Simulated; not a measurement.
## Run report: Mo18Te35F, single-point calculation (part 2 of 3)

Continued. System: Mo18Te35F (defect cell, 54 atoms in the cell). Method: DFT PBE, scalar-relativistic, plane waves, PAW, spin-polarised; cutoff 420 eV, 3×3×1 k-mesh, Gaussian smearing of 0.05 eV, collinear spins. The structure derives from an entry of the Crystallography Open Database.

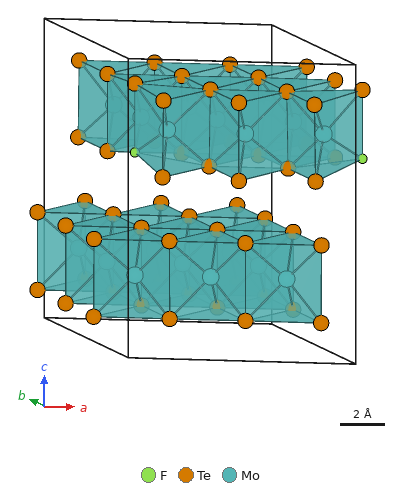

The input geometry (polyhedral view of the cell of the calculation, seen slightly off an axis; polyhedra are completed across the faces of the cell).

### The program's output, continued
```
SCF iter   1: F=—  HF=-334310.090635 eV  |F-HF|=—  |Δ(HF+E_count)|=         —  Δρ=6.10e-2 (↑6.10e-2 ↓5.83e-2)  dr2=4.39e2  dr2_m=2.74e-2  M=0.225 μB ∫|m|=0.264 μB  β_m=0.30  ethr=3.10e-3  ⟨swp⟩=6.0  Hψ=17998  notcnv=0  defer=37
Mixer restart at iter 1: flushing history
preconditioner: auto → Kerker (q_TF=auto, 2.511 Å⁻¹)  [metal: Δε(μ)=0.004 eV  Ē_g=7.484 eV  σ=0.050 eV  W_gap=0.05  n_scr=340 (ndim 8)  ℏωp=18.2 eV  f_vac=0.014  D(μ)=49.09/eV (n_scr^D=412)]
spin=Collinear: Kerker preconditioning applied to the charge; magnetization (m = ρ↑ − ρ↓) channel mixes plain (no charge-response kernel on spin).
SCF iter   2: F=—  HF=-334337.746495 eV  |F-HF|=—  |Δ(HF+E_count)|=    2.77e1  Δρ=2.00e-2 (↑2.00e-2 ↓1.89e-2)  dr2=1.14e2  dr2_m=3.10e-2  M=0.007 μB ∫|m|=0.088 μB  β_m=0.35  ethr=3.10e-3  ⟨swp⟩=4.3  Hψ=10098  notcnv=0  defer=702
SCF iter   3: F=—  HF=-334330.412278 eV  |F-HF|=—  |Δ(HF+E_count)|=    7.33e0  Δρ=1.27e-2 (↑1.25e-2 ↓1.27e-2)  dr2=6.02e1  dr2_m=1.34e-2  M=0.002 μB ∫|m|=0.061 μB  β_m=0.53  ethr=3.10e-3  ⟨swp⟩=3.9  Hψ=7007  notcnv=0  defer=662
SCF iter   4: F=—  HF=-334327.658656 eV  |F-HF|=—  |Δ(HF+E_count)|=    2.75e0  Δρ=6.58e-3 (↑6.46e-3 ↓6.58e-3)  dr2=1.28e1  dr2_m=4.54e-4  M=-0.000 μB ∫|m|=0.018 μB  β_m=0.60  ethr=3.10e-3  ⟨swp⟩=7.4  Hψ=14201  notcnv=0  defer=662
SCF iter   5: F=—  HF=-334327.809238 eV  |F-HF|=—  |Δ(HF+E_count)|=   1.51e-1  Δρ=4.86e-3 (↑4.81e-3 ↓4.86e-3)  dr2=9.40e0  dr2_m=2.41e-4  M=-0.002 μB ∫|m|=0.027 μB  β_m=0.60  ethr=1.57e-3  ⟨swp⟩=4.9  Hψ=8691  notcnv=0  defer=669
SCF iter   6: F=—  HF=-334327.155501 eV  |F-HF|=—  |Δ(HF+E_count)|=   6.54e-1  Δρ=3.74e-3 (↑3.69e-3 ↓3.74e-3)  dr2=4.40e0  dr2_m=5.75e-5  M=-0.003 μB ∫|m|=0.027 μB  β_m=0.56  ethr=1.15e-3  ⟨swp⟩=6.2  Hψ=6703  notcnv=0  defer=673
SCF iter   7: F=—  HF=-334326.753801 eV  |F-HF|=—  |Δ(HF+E_count)|=   4.02e-1  Δρ=2.20e-3 (↑2.18e-3 ↓2.20e-3)  dr2=1.53e0  dr2_m=2.77e-5  M=-0.007 μB ∫|m|=0.019 μB  β_m=0.75  ethr=5.37e-4  ⟨swp⟩=7.1  Hψ=8512  notcnv=0  defer=665
SCF iter   8: F=—  HF=-334326.872527 eV  |F-HF|=—  |Δ(HF+E_count)|=   1.19e-1  Δρ=2.46e-3 (↑2.44e-3 ↓2.46e-3)  dr2=1.21e0  dr2_m=1.55e-5  M=-0.008 μB ∫|m|=0.015 μB  β_m=0.64  ethr=1.87e-4  ⟨swp⟩=8.2  Hψ=9811  notcnv=0  defer=692
SCF iter   9: F=—  HF=-334326.822494 eV  |F-HF|=—  |Δ(HF+E_count)|=   5.00e-2  Δρ=1.23e-3 (↑1.21e-3 ↓1.23e-3)  dr2=4.12e-1  dr2_m=1.67e-5  M=-0.010 μB ∫|m|=0.018 μB  β_m=0.73  ethr=1.48e-4  ⟨swp⟩=4.5  Hψ=5720  notcnv=0  defer=705
SCF iter  10: F=—  HF=-334326.795706 eV  |F-HF|=—  |Δ(HF+E_count)|=   2.68e-2  Δρ=6.62e-4 (↑6.62e-4 ↓6.58e-4)  dr2=1.42e-1  dr2_m=6.58e-6  M=-0.011 μB ∫|m|=0.017 μB  β_m=0.85  ethr=5.04e-5  ⟨swp⟩=6.4  Hψ=7380  notcnv=0  defer=690
preconditioner: auto → Resta (q_TF=auto, 2.511 Å⁻¹)  ε∞=7.4  [insulator: Δε(μ)=0.078 eV  Ē_g=7.184 eV  σ=0.050 eV  W_gap=0.58  n_scr=340 (ndim 8)  ℏωp=18.2 eV  f_vac=0.027  D(μ)=18.27/eV (n_scr^D=96)  ε∞_Penn≈7.4]
spin=Collinear: Resta preconditioning applied to the charge; magnetization (m = ρ↑ − ρ↓) channel mixes plain (no charge-response kernel on spin).
SCF iter  11: F=—  HF=-334326.785304 eV  |F-HF|=—  |Δ(HF+E_count)|=   1.04e-2  Δρ=6.57e-4 (↑6.38e-4 ↓6.57e-4)  dr2=2.50e-2  dr2_m=2.08e-6  M=-0.013 μB ∫|m|=0.017 μB  β_m=0.78  ethr=1.73e-5  ⟨swp⟩=3.2  Hψ=7339  notcnv=0  defer=711
SCF iter  12: F=—  HF=-334326.786773 eV  |F-HF|=—  |Δ(HF+E_count)|=   1.47e-3  Δρ=2.80e-4 (↑2.80e-4 ↓2.77e-4)  dr2=1.14e-2  dr2_m=7.40e-7  M=-0.015 μB ∫|m|=0.018 μB  β_m=0.76  ethr=3.06e-6  ⟨swp⟩=3.0  Hψ=8038  notcnv=0  defer=710
SCF iter  13: F=—  HF=-334326.787007 eV  |F-HF|=—  |Δ(HF+E_count)|=   2.35e-4  Δρ=2.94e-4 (↑2.94e-4 ↓2.91e-4)  dr2=1.50e-2  dr2_m=7.00e-7  M=-0.017 μB ∫|m|=0.021 μB  β_m=0.59  ethr=1.40e-6  ⟨swp⟩=2.5  Hψ=6989  notcnv=0  defer=710
SCF iter  14: F=—  HF=-334326.786361 eV  |F-HF|=—  |Δ(HF+E_count)|=   6.46e-4  Δρ=1.25e-4 (↑1.25e-4 ↓1.24e-4)  dr2=2.82e-3  dr2_m=6.77e-7  M=-0.019 μB ∫|m|=0.022 μB  β_m=0.60  ethr=1.40e-6  ⟨swp⟩=2.0  Hψ=5946  notcnv=0  defer=710
SCF iter  15: F=—  HF=-334326.786276 eV  |F-HF|=—  |Δ(HF+E_count)|=   8.55e-5  Δρ=7.25e-5 (↑7.25e-5 ↓7.08e-5)  dr2=8.31e-4  dr2_m=8.95e-7  M=-0.021 μB ∫|m|=0.024 μB  β_m=0.57  ethr=3.44e-7  ⟨swp⟩=2.0  Hψ=5474  notcnv=0  defer=710
SCF iter  16: F=—  HF=-334326.786287 eV  |F-HF|=—  |Δ(HF+E_count)|=   1.12e-5  Δρ=5.26e-5 (↑5.26e-5 ↓5.01e-5)  dr2=4.15e-4  dr2_m=1.22e-6  M=-0.024 μB ∫|m|=0.028 μB  β_m=0.47  ethr=1.01e-7  ⟨swp⟩=2.0  Hψ=5902  notcnv=0  defer=710
SCF iter  17: F=—  HF=-334326.786278 eV  |F-HF|=—  |Δ(HF+E_count)|=   9.17e-6  Δρ=1.98e-5 (↑1.98e-5 ↓1.76e-5)  dr2=2.54e-5  dr2_m=1.70e-6  M=-0.027 μB ∫|m|=0.031 μB  β_m=0.69  ethr=5.07e-8  ⟨swp⟩=2.0  Hψ=5145  notcnv=0  defer=710
SCF iter  18: F=—  HF=-334326.786294 eV  |F-HF|=—  |Δ(HF+E_count)|=   1.63e-5  Δρ=2.37e-5 (↑2.25e-5 ↓2.37e-5)  dr2=5.26e-5  dr2_m=2.90e-6  M=-0.035 μB ∫|m|=0.040 μB  β_m=0.69  ethr=3.10e-9  ⟨swp⟩=3.0  Hψ=7134  notcnv=0  defer=710
SCF iter  19: F=—  HF=-334326.786295 eV  |F-HF|=—  |Δ(HF+E_count)|=   1.24e-6  Δρ=2.16e-5 (↑2.16e-5 ↓2.02e-5)  dr2=2.46e-5  dr2_m=3.60e-6  M=-0.039 μB ∫|m|=0.045 μB  β_m=0.69  ethr=3.10e-9  ⟨swp⟩=2.1  Hψ=6979  notcnv=0  defer=710
SCF iter  20: F=—  HF=-334326.786301 eV  |F-HF|=—  |Δ(HF+E_count)|=   6.23e-6  Δρ=2.60e-5 (↑2.50e-5 ↓2.60e-5)  dr2=3.77e-5  dr2_m=5.48e-6  M=-0.048 μB ∫|m|=0.055 μB  β_m=0.64  ethr=3.00e-9  ⟨swp⟩=2.5  Hψ=7093  notcnv=0  defer=710
SCF iter  21: F=—  HF=-334326.786313 eV  |F-HF|=—  |Δ(HF+E_count)|=   1.12e-5  Δρ=3.17e-5 (↑3.17e-5 ↓3.06e-5)  dr2=1.34e-5  dr2_m=1.10e-5  M=-0.069 μB ∫|m|=0.080 μB  β_m=0.82  ethr=3.00e-9  ⟨swp⟩=3.3  Hψ=9088  notcnv=0  defer=710
SCF iter  22: F=-334326.786297 eV  HF=-334326.786334 eV  |F-HF|=3.73e-5  |Δ(HF+E_count)|=   2.12e-5  Δρ=4.28e-5 (↑4.28e-5 ↓4.15e-5)  dr2=4.09e-5  dr2_m=1.91e-5  M=-0.091 μB ∫|m|=0.105 μB  β_m=0.82  ethr=1.64e-9  ⟨swp⟩=3.8  Hψ=10308  notcnv=0  defer=710
SCF iter  23: F=-334326.786360 eV  HF=-334326.786369 eV  |F-HF|=8.72e-6  |Δ(HF+E_count)|=   3.50e-5  Δρ=5.44e-5 (↑5.22e-5 ↓5.44e-5)  dr2=1.26e-5  dr2_m=3.43e-5  M=-0.124 μB ∫|m|=0.143 μB  β_m=0.91  ethr=1.64e-9  ⟨swp⟩=4.3  Hψ=10077  notcnv=0  defer=710
SCF iter  24: F=-334326.786439 eV  HF=-334326.786444 eV  |F-HF|=5.38e-6  |Δ(HF+E_count)|=   7.55e-5  Δρ=7.39e-5 (↑6.80e-5 ↓7.39e-5)  dr2=1.16e-5  dr2_m=6.13e-5  M=-0.173 μB ∫|m|=0.200 μB  β_m=0.95  ethr=1.54e-9  ⟨swp⟩=5.0  Hψ=11381  notcnv=0  defer=710
SCF iter  25: F=-334326.786579 eV  HF=-334326.786594 eV  |F-HF|=1.52e-5  |Δ(HF+E_count)|=   1.50e-4  Δρ=9.18e-5 (↑8.99e-5 ↓9.18e-5)  dr2=2.54e-5  dr2_m=1.00e-4  M=-0.245 μB ∫|m|=0.285 μB  β_m=0.92  ethr=1.42e-9  ⟨swp⟩=5.4  Hψ=13476  notcnv=0  defer=710
SCF iter  26: F=-334326.786857 eV  HF=-334326.786851 eV  |F-HF|=5.56e-6  |Δ(HF+E_count)|=   2.57e-4  Δρ=9.95e-5 (↑9.95e-5 ↓9.91e-5)  dr2=9.74e-6  dr2_m=1.21e-4  M=-0.346 μB ∫|m|=0.406 μB  β_m=0.96  ethr=1.42e-9  ⟨swp⟩=6.0  Hψ=14162  notcnv=0  defer=712
SCF iter  27: F=-334326.787161 eV  HF=-334326.787176 eV  |F-HF|=1.48e-5  |Δ(HF+E_count)|=   3.24e-4  Δρ=6.51e-5 (↑5.86e-5 ↓6.51e-5)  dr2=2.68e-5  dr2_m=4.55e-5  M=-0.475 μB ∫|m|=0.567 μB  β_m=0.98  ethr=1.19e-9  ⟨swp⟩=6.4  Hψ=14660  notcnv=0  defer=712
SCF iter  28: F=-334326.786699 eV  HF=-334326.786707 eV  |F-HF|=7.83e-6  |Δ(HF+E_count)|=   4.69e-4  Δρ=1.01e-4 (↑1.01e-4 ↓9.82e-5)  dr2=1.28e-5  dr2_m=1.22e-4  M=-0.289 μB ∫|m|=0.338 μB  β_m=0.98  ethr=1.19e-9  ⟨swp⟩=6.7  Hψ=14932  notcnv=0  defer=710  recentre
SCF iter  29: F=-334326.786899 eV  HF=-334326.787299 eV  |F-HF|=4.00e-4  |Δ(HF+E_count)|=   5.92e-4  Δρ=5.26e-5 (↑5.05e-5 ↓5.26e-5)  dr2=4.23e-4  dr2_m=1.47e-6  M=-0.540 μB ∫|m|=0.655 μB  β_m=0.98  ethr=1.19e-9  ⟨swp⟩=7.3  Hψ=15606  notcnv=0  defer=710  recentre
SCF iter  30: F=-334326.787236 eV  HF=-334326.787261 eV  |F-HF|=2.51e-5  |Δ(HF+E_count)|=   3.74e-5  Δρ=2.40e-5 (↑2.40e-5 ↓1.88e-5)  dr2=2.88e-5  dr2_m=3.45e-6  M=-0.535 μB ∫|m|=0.650 μB  β_m=0.78  ethr=1.19e-9  ⟨swp⟩=4.1  Hψ=10442  notcnv=0  defer=710
SCF iter  31: F=-334326.787259 eV  HF=-334326.787265 eV  |F-HF|=6.23e-6  |Δ(HF+E_count)|=   4.24e-6  Δρ=7.34e-6 (↑7.34e-6 ↓6.79e-6)  dr2=6.71e-6  dr2_m=1.89e-7  M=-0.555 μB ∫|m|=0.677 μB  β_m=0.63  ethr=1.19e-9  ⟨swp⟩=4.4  Hψ=11297  notcnv=0  defer=710
SCF iter  32: F=-334326.787265 eV  HF=-334326.787265 eV  |F-HF|=2.35e-7  |Δ(HF+E_count)|=   5.95e-7  Δρ=6.20e-6 (↑5.28e-6 ↓6.20e-6)  dr2=3.08e-7  dr2_m=3.75e-7  M=-0.547 μB ∫|m|=0.667 μB  β_m=0.67  ethr=8.19e-10  ⟨swp⟩=3.2  Hψ=9089  notcnv=0  defer=710
SCF iter  33: F=-334326.787265 eV  HF=-334326.787265 eV  |F-HF|=7.04e-8  |Δ(HF+E_count)|=   3.27e-7  Δρ=1.90e-6 (↑1.90e-6 ↓1.63e-6)  dr2=1.09e-7  dr2_m=2.76e-8  M=-0.551 μB ∫|m|=0.672 μB  β_m=0.75  ethr=3.77e-11  ⟨swp⟩=4.1  Hψ=11262  notcnv=0  defer=710
SCF iter  34: F=-334326.787265 eV  HF=-334326.787265 eV  |F-HF|=9.98e-8  |Δ(HF+E_count)|=   6.88e-8  Δρ=3.08e-6 (↑2.63e-6 ↓3.08e-6)  dr2=1.27e-7  dr2_m=9.07e-8  M=-0.554 μB ∫|m|=0.677 μB  β_m=0.69  ethr=1.33e-11  ⟨swp⟩=5.1  Hψ=11499  notcnv=0  defer=710
SCF iter  35: F=-334326.787265 eV  HF=-334326.787265 eV  |F-HF|=3.60e-8  |Δ(HF+E_count)|=   7.71e-8  Δρ=1.53e-6 (↑1.35e-6 ↓1.53e-6)  dr2=4.61e-8  dr2_m=2.23e-8  M=-0.553 μB ∫|m|=0.675 μB  β_m=0.73  ethr=1.33e-11  ⟨swp⟩=3.5  Hψ=9869  notcnv=0  defer=710
SCF iter  36: F=-334326.787265 eV  HF=-334326.787265 eV  |F-HF|=2.44e-9  |Δ(HF+E_count)|=   2.36e-8  Δρ=4.12e-7 (↑3.28e-7 ↓4.12e-7)  dr2=5.42e-9  dr2_m=1.26e-9  M=-0.552 μB ∫|m|=0.674 μB  β_m=0.87  ethr=5.63e-12  ⟨swp⟩=4.3  Hψ=11262  notcnv=0  defer=710
SCF iter  37: F=-334326.787265 eV  HF=-334326.787265 eV  |F-HF|=1.43e-8  |Δ(HF+E_count)|=   3.61e-9  Δρ=3.52e-7 (↑3.27e-7 ↓3.52e-7)  dr2=1.56e-8  dr2_m=2.47e-10  M=-0.552 μB ∫|m|=0.674 μB  ethr=1.00e-12  ⟨swp⟩=11.7  Hψ=27426  notcnv=0
SCF 1 converged in 37 iterations: F = -334326.787265 eV  dr2 = 1.56e-8
  greatest PAW one-centre occupation: 0.998 electrons in one spin orbital (limit 2), on the Mo atom at site 36 (counted from 0), in its partial waves of l = 0
at 6 of the mixer's solves, the last at iteration 26, it left a direction of its history that read negative out of its fit and stepped the other way along it
SCF converged after 37 iterations
Magnetization: -0.5519 μB (409.2241 up, 409.7759 down)
Absolute magnetization: 0.6780 μB (∫|ρ↑−ρ↓|, with the PAW one-centre terms)
Spin contamination: 0.0052 ħ² per cell (⟨S²⟩ above its minimum at these occupations)
Per-site moments (μB) at R_I (Å): [(-0.022446229652115603, 0.9462302500483977), (5.1706865817867864e-5, 1.1208166154397559), (4.49034448742274e-5, 1.1206523840766323), (4.8690471869204934e-5, 1.1207619723290463), (4.800264487697159e-5, 1.1207915084388667), (0.0009666876937702762, 1.120679861475469), (5.0525949642309506e-5, 1.120773609101606), (0.0002442032733135032, 1.1267284579761185), (4.744316376320858e-5, 1.120700873251127), (-0.00021294209781950332, 1.1217570732920976), (-0.00020706038955031942, 1.1218192563192948), (-0.00011870970313076518, 1.1231341563762596), (-0.0001233040039991443, 1.1231950389219139), (-0.0001334659141287726, 1.123452278751948), (-0.00011804078244789127, 1.1231372574969134), (-0.0002121462776587171, 1.1217667452124744), (-0.00013279911758114877, 1.1234442670965639), (-0.00013880960643430308, 1.1235166139645556), (0.0026515971426860287, 1.1169784331650876), (0.0011634131611120764, 1.119991367660653), (0.0011152786837761509, 1.1200611590001273), (0.0011263930797684879, 1.1200733918485777), (0.001156893114168011, 1.1198800471912445), (0.002307828321407434, 1.1194580548540762), (0.0011322819293847818, 1.1199897351774628), (-0.0006246198383198728, 1.1269782087149711), (0.0011227932358414208, 1.1200417242548486), (-0.000589639887818654, 1.122967703047973), (-0.0005869349444484588, 1.1231815643332597), (-0.0001385551274256405, 1.123212897397965), (-0.00014147833169565882, 1.1232690006694355), (0.00010477477218919652, 1.1225520969059009), (-0.00013769114890472024, 1.1232124086894688), (-0.0005892947207357404, 1.122988748524257), (0.00010538049159594659, 1.1225349711509958), (0.00010032359054517297, 1.1226310495132705), (-0.011219456836098065, 1.1217570732920976), (-0.005229108508948432, 1.1225349711509958), (-0.005188341153135192, 1.1226362195324122), (-0.005193430778332099, 1.1225620106749132), (-0.005225270145952552, 1.1225520969059009), (-0.0006121812939900727, 1.1232145055221494), (-0.005196261132110324, 1.1225581516394325), (-0.00029758921241508006, 1.1236847047379002), (-0.005193019868961749, 1.1226310495132705), (-0.078241461449096, 0.9462302500483977), (-0.08043014008454846, 0.947404969080473), (-0.02700347855492484, 1.1195011192472613), (-0.027504893102679753, 1.119615954433577), (6.293264769234029e-5, 1.1207619723290463), (-0.02682144981787911, 1.1194580548540762), (-0.07860272872004477, 0.9464472357753453), (6.646274834639951e-5, 1.120773609101606), (3.445698940083217e-5, 1.1206523840766323)]
Free energy (F): -334326.787265 eV
Harris-Foulkes:  -334326.787265 eV  (|F-HF|=1.43e-8)
Internal energy: -334326.773225 eV  (E = F + TS)
E sigma→0 (E₀):  -334326.780245 eV
Entropy (-TS):   -0.014041 eV (-0.260 meV/atom)
Fermi energy:    12.917498 eV
--- Per-component energies (eV) ---
  E_band       = -10290.590593
  E_kinetic    = 14498.557399
  E_local      = -66795.144506  (includes V_loc(G=0)·N_el)
  E_nonlocal   = -8190.132114
  E_hartree    = 37029.256780
  E_xc         = -7743.083228
  E_vxc        = -7884.653404  (∫ρ·V_xc dr)
  E_paw        = -221022.226040  (= ΣΔE_a)
  E_vpaw       = -15977.720806  (= ΣTr[D̂ρ^β])
  E_aug_tail   = -0.003329  (compensation charges beyond the density's cutoff)
  E_ewald      = -82103.998187
  E_smearing   = -0.014041  (= −TS)
  E_closure    = -0.000000  (closes the sum)
  Σ components = -334326.787265   (vs F -334326.787265, Δ=0.00e0)
```

Cost: the run behind this (54 atoms in its input) took 8.4 min of wall time on 8 threads of Intel Xeon 6975P-C (Granite Rapids), with a peak memory of 10 GiB. The command was `dft run input.yaml --threads 8 --pin off --max-ram 16384MiB --backend cpu --events-out ev --progress --plain --runs-dir out`. The host was shared with other jobs. The program was a development build.
